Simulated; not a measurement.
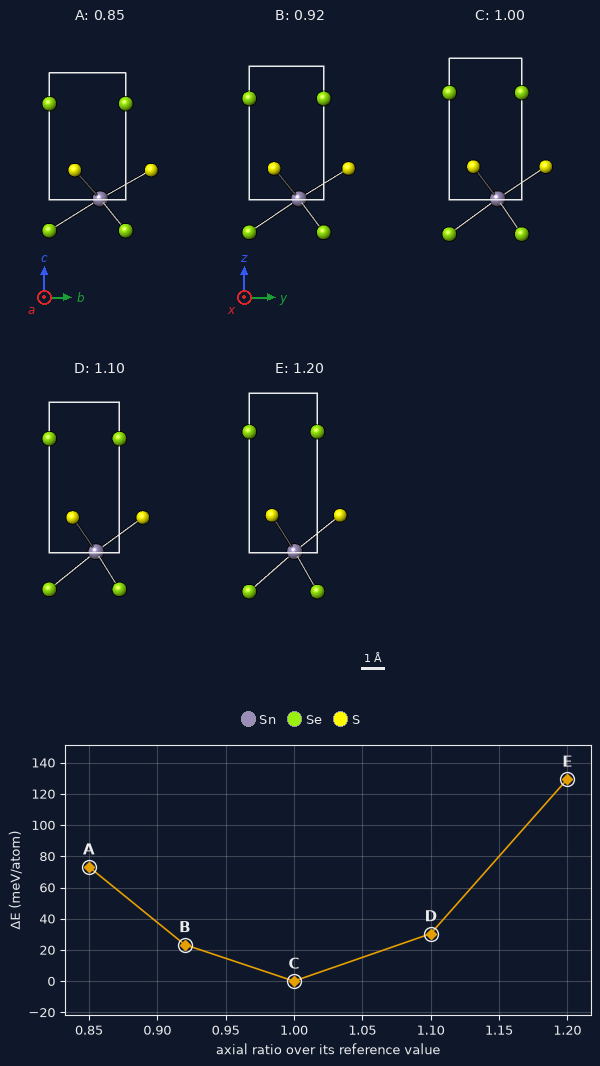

Solid SnSeS (P3m1): the ratio of the cell's length along z to its lengths across, counted as 1 for the reference, is changed at fixed volume (a c/a path), with the atoms kept at their fractional coordinates. x, y and z are the Cartesian axes of the input. The lettered frames are marked on the plot. Style: ball-and-stick. Shown: the cell of the calculation, along the a axis.

Computed with an electronic-structure code, DFT PBE+D3(BJ), scalar-relativistic, plane waves, PAW. Set-up: plane-wave cutoff 420 eV; k-point mesh 9 × 9 × 6; occupations gaussian; smearing width 0.05 eV; no spin polarisation. Energies (free energies at the smearing named) are counted from the cell as listed in its source, which wasn't relaxed.

> What does the scan show?

Of the computed points the lowest is at the relative ratio 1.00, 0.0 meV/atom. At the ends of the scan the energy is 73.2 meV/atom (0.85) and 129.5 meV/atom (1.20). The distortion keeps the space group P3m1. At the relative ratio 1.20 the cell of the drawing goes a 3.760 → 3.538 Å, b 3.760 → 3.538 Å, c 6.364 → 7.187 Å. The band gap on the mesh, 0.99 eV in the reference, closes at 1.20.

The computed points:

| axial ratio over its reference value | ΔE (meV/atom) |
| --- | --- |
| 0.85 | 73.2 |
| 0.92 | 23.4 |
| 1.00 | 0.0 |
| 1.10 | 30.4 |
| 1.20 | 129.5 |

Cost: 5 of the runs behind this (PBE+D3(BJ) single point; inputs of 3 atoms) needed 10 to 16 s of wall time each (median 13 s), on one thread (processor not recorded). Launch command: `dft run input.yaml --threads 1 --pin off --max-ram 1228MiB --backend cpu --events-out ev --progress --plain --runs-dir out`. The program was a development build.
